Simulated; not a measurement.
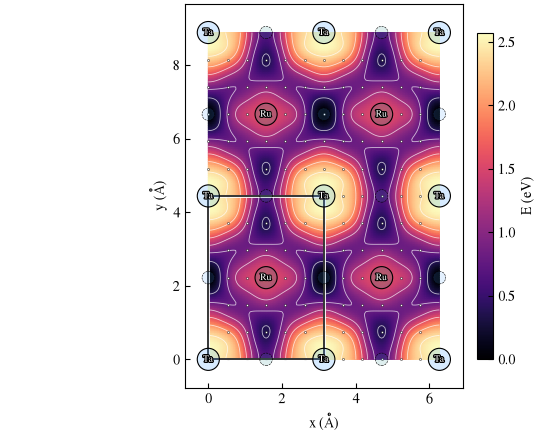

Energy landscape of B on a TaRu(110) slab cut from the Pm-3m phase (8 atoms of substrate and one adsorbate in a 1 × 1 cell). One B atom a 1 × 1 cell is placed over a mesh of places on the rigid (1 1 0) surface, and only its height is relaxed. Places are given modulo a cell vector. The map is drawn in real space over the plane of the surface. Grid: 6 × 6 points. Energies are in eV, from the lowest grid point. With one adsorbate in each 1 × 1 cell, its nearest image is 3.1 Å away, so neighbouring adsorbates interact. Method: DFT PBEsol, scalar-relativistic, plane waves, PAW.

Drawn: a smooth colour map with a few white contour lines, dots at the grid points, labelled circles for the atoms of the top layer and small ones for the second layer, the outline of one cell of the 2 × 2 shown. Between grid points the surface is interpolated. 

Question: Where are the wells?

Answer: The lowest grid point is at a bridge site between two Ru atoms, over a second-layer Ta atom, (0/6, 3/6) of the cell vectors. A higher local minimum lies near (3/6, 1/6) of the cell vectors [nearest 2 Ta at 2.18 Å and 1 Ru at 2.13 Å] (0.36 eV above the lowest at that grid point). The highest grid point, the top site over a surface Ta atom, (0/6, 0/6) of the cell vectors, lies 2.57 eV above the lowest. On the interpolated surface the easiest way out of the lowest well to the well at (3/6, 1/6) of the cell vectors [nearest 2 Ta at 2.18 Å and 1 Ru at 2.13 Å] passes a barrier of about 0.82 eV. At the lowest point the adsorbate has 2 Ru at 2.01 Å as nearest neighbours, at the highest 1 Ta at 2.17 Å. Its relaxed height above the top atom is 1.04 Å at the lowest and 2.17 Å at the highest point.

Grid values (eV):

```csv
"place along a₂ ↓, place along a₁ →",0/6,1/6,2/6,3/6,4/6,5/6
5/6,2.30,2.05,1.15,0.36,1.15,2.05
4/6,0.93,0.81,0.86,1.03,0.86,0.81
3/6,0.00,0.83,1.43,1.58,1.43,0.83
2/6,0.93,0.81,0.86,1.03,0.86,0.81
1/6,2.30,2.05,1.15,0.36,1.15,2.05
0/6,2.57,2.37,1.58,0.64,1.58,2.37
```
